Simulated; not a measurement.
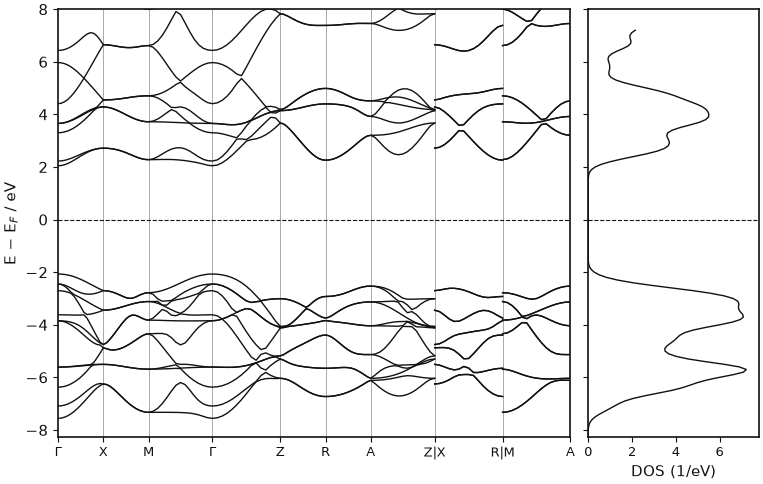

Band structure and density of states. Energies are counted from the Fermi level. The DOS curve is built from the levels of the k mesh with Gaussians 0.55 eV wide, which also blur the band edges; ripples of that width can come from the mesh.

**Which system does the plot belong to?**
A. ScF₃, space group Pm-3m, 4 atoms in the cell (cubic a = 4.012 Å); PBE
B. rutile-type HfO₂, space group P4_2/mnm, 6 atoms in the cell (a = 4.814 Å, c = 3.205 Å (tetragonal axes)); revPBE
C. fcc Cd, space group Fm-3m (No. 225), 1 atom in the primitive cell (cubic a = 4.436 Å); BLYP+SOC

B. The material is gapped. The gap along this path is 4.12 eV and direct: both edges lie at Γ. The top valence level at Γ is a single band, not degenerate (spin aside). The top valence band spans 1.3 eV and the lowest conduction band 1.6 eV. A primitive tetragonal lattice: the path Γ–X–M–Γ–Z–R–A–Z|X–R|M–A runs through the special points of its Brillouin zone.

Method: revPBE, built-in PAW, no spin polarisation, no spin-orbit coupling, 6×6×8 k mesh, 420 eV cutoff.

Spin-orbit coupling is left out, which matters for Hf. The PAW data sets were made with another functional. LDA, GGA and most meta-GGA functionals understate gaps. The cell is at 12 GPa in this functional. The usual form of HfO2 is monoclinic.

Wall-clock times: PBE band structure (4 atoms), 3.4 s on 2 threads of Arm Neoverse V1; revPBE band structure (6 atoms), 22 s on 2 threads of Intel Xeon at 2.7 GHz; BLYP band structure with spin-orbit coupling, 36 s on one thread of Intel Xeon Platinum 8375C (Ice Lake). Each time covers all that its run computed. The hosts were shared, and the program was a development build.
